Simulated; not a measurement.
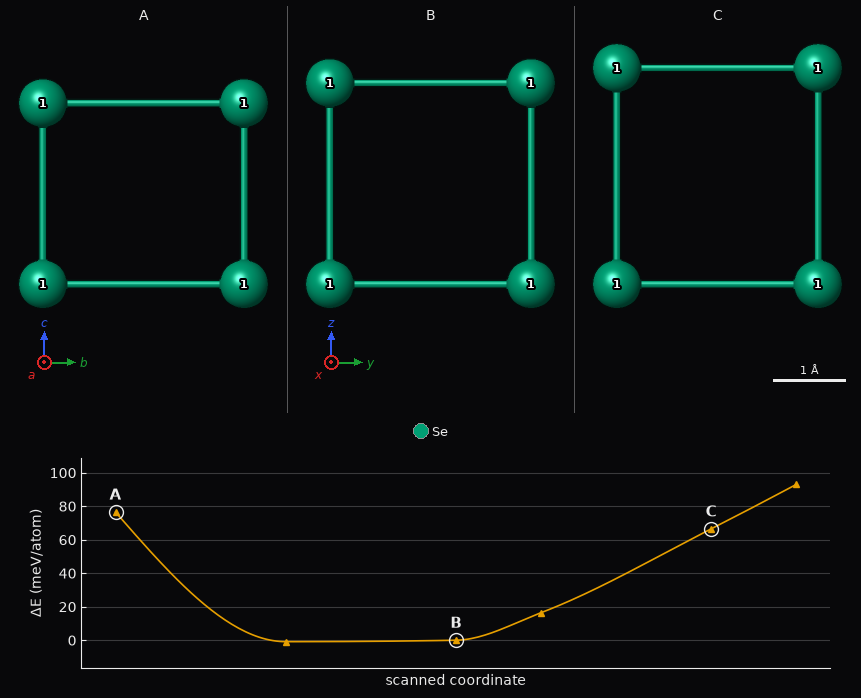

Frames of a one-coordinate scan of crystalline Se (Pm-3m). x, y and z are the Cartesian axes of the input. Style: ball-and-stick. Shown: the cell of the calculation, along the a axis.

Theory: DFT LDA, scalar-relativistic, plane waves, PAW. Set-up: plane-wave cutoff 420 eV; k-point mesh 16 × 16 × 16; occupations gaussian; smearing width 0.15 eV; no spin polarisation. Energies (free energies at the smearing named) are counted from the cell as listed in its source, which wasn't relaxed.

**Which coordinate changes from frame to frame?**

The cell is strained along z alone, with the atoms kept at their fractional coordinates. In the frames the strain is −0.10 (A), 0.00 (B), 0.075 (C). The lowest computed point lies at the strain −0.05 (−0.8 meV/atom). The unrelaxed reference is under a pressure of −3.5 GPa, which tilts the curve. The distortion takes the space group from Pm-3m to P4/mmm. At the strain −0.10 the cell of the drawing goes c 2.811 → 2.530 Å.

Timing: 6 of the runs behind this (LDA single point) took 2.3 to 6.4 s of wall time each (median 5.7 s), on one thread (processor not recorded). The program was a development build.
